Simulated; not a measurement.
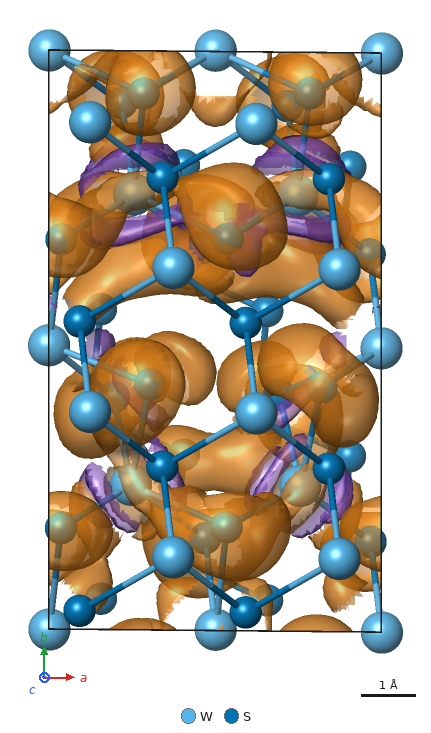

Figure 1: A tungsten vacancy in WS2 (48-site supercell, charge −1 at the neutral defect's positions). Change of density from the neutral defect, for each electron added, positive where density is gained: orange surfaces at +0.003 and purple ones at −0.003 1/Å³, in the supercell (defect at the centre) seen along the c axis (the regions close to the nuclei are left out). Cores are masked to 1.0 Å (W) and 0.7 Å (S).

Host space group R3m; k mesh 2×1×1, Gaussian smearing of 0.05 eV; spin-polarised; the charge is compensated by a uniform background, with no correction for the cell's size. Periodic copies of the defect are only 6.3 Å apart, so its states may overlap. The defect started at one place with small seeded moments; other sites and spin states weren't tried.

Level of theory: DFT PBE, scalar-relativistic, plane waves, PAW.

Core electrons are frozen (PAW), so the fields are smoothed inside the atomic spheres.

Question: Where does the charge come from or go?

Answer: The map is the change of the whole density, so it holds the host's screening as well as the carrier: about 40 % of it stands above the even share that like atoms far from the site hold, and about 25 % lies on the six atoms within 2.7 Å of the site, out of 47.
Shares are sums over atomic cells sized by the Bader volumes.
The moment goes from 0.0 to 0.6 μB; a value that isn't whole means levels partly filled under the smearing.
The charged cell has no gap at its Fermi level and the moment changes by less than the charge: the charge is exchanged largely with partly filled bands or levels, so in this small cell it isn't a clean charge state of the defect, whatever the isolated defect does.

Run times: 5.2 min (charged defect), 12 s (perfect supercell) and 4.6 min (neutral defect), on 4 threads of Arm Neoverse N1, with other jobs on the host.
